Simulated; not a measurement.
# B₂₄N₂₅ (cell with a defect): what the fields show

B₂₄N₂₅ (cell with a defect), 49 atoms, a = 8.34 Å, b = 8.70 Å, c = 8.70 Å, α = 120.00°, β = 90.00°, γ = 90.00°.

Spin-polarised.

These are results of DFT PBE, scalar-relativistic, plane waves, PAW, not measurements.

In a PAW calculation such maps are meaningful between the atoms, not at the nuclei.

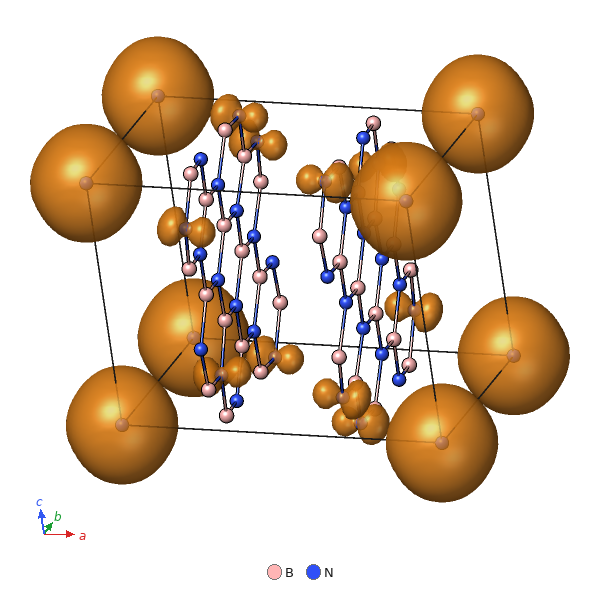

Figure 1. Isosurface of the magnetisation density (up minus down) at +0.015 e/Å³ (orange), seen slightly off an axis. Sticks mark near contacts.

> Which atoms carry the moments, and with what signs?

The largest spin moments sit on N: +2.5 μB in one cell of 49 atoms: a single local moment. The cell of the calculation (49 atoms) carries 3.0 μB of net spin moment.

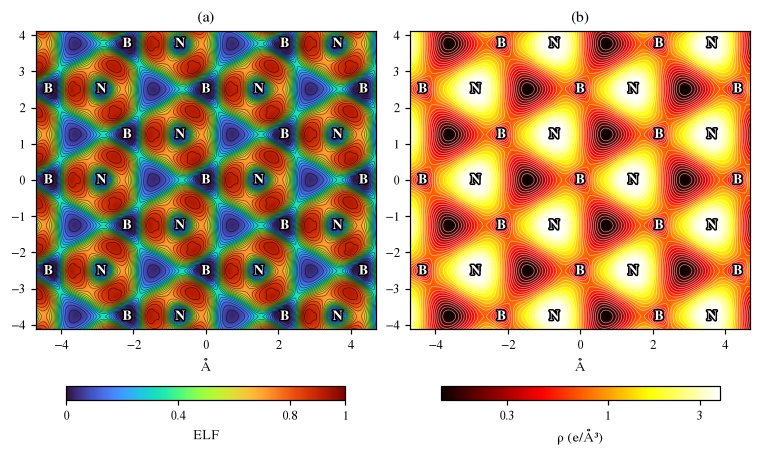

Figure 2. (a) ELF; (b) valence charge density (pseudo) on the (100) plane of the calculation cell.

> What does the map show?

The section cuts through B and N sites. B–N (1.45 Å): ρ at the midpoint is about 1.8 e/Å³; the ELF peaks at about 0.95 between the atoms, as expected for a polar covalent bond. Between the atoms the lowest density in this plane is 0.14 e/Å³.

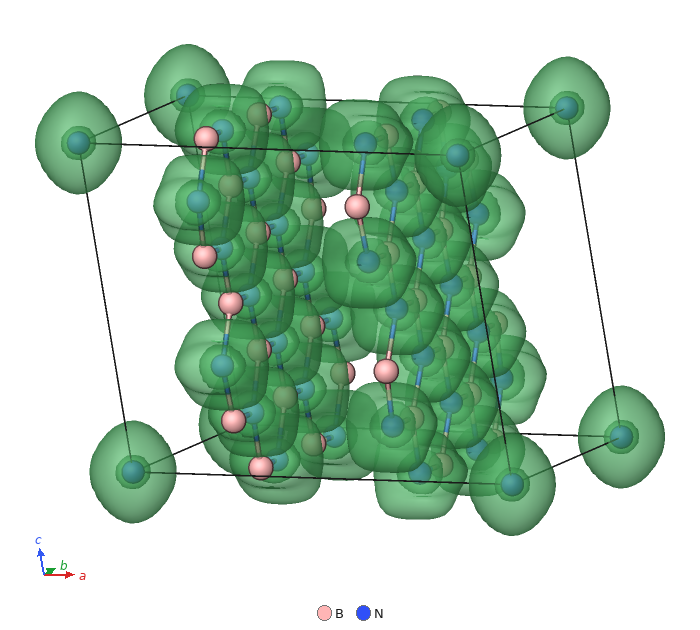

Figure 3. Isosurface of the electron localisation function at 0.7 (green), seen slightly off an axis. Core shells and regions of very low density are left out. Sticks mark near contacts.

> Identify the bonds, lone pairs and shells in this picture.

The surface consists of 24 regions on N in which the atom's valence shell and bonds are merged and one region wrapped around N (its valence shell), counted in one cell of 49 atoms. Any copies at cell faces, edges or corners count once.

> Metal or insulator at this level of theory?

It is gapped, with a Kohn–Sham gap of 2.2 eV on the k-point mesh, an upper bound to the gap of this method.

Time and hardware: a run of the PBE relaxation behind this (49 atoms in its input) took 95 s of wall time on 4 threads of Arm Neoverse V1, with a peak memory of 2 GiB. Command: `dft run input.yaml --threads 4 --pin off --max-ram 6144MiB --backend cpu --events-out ev --progress --plain --runs-dir out`. The host was shared, and the program was a development build.
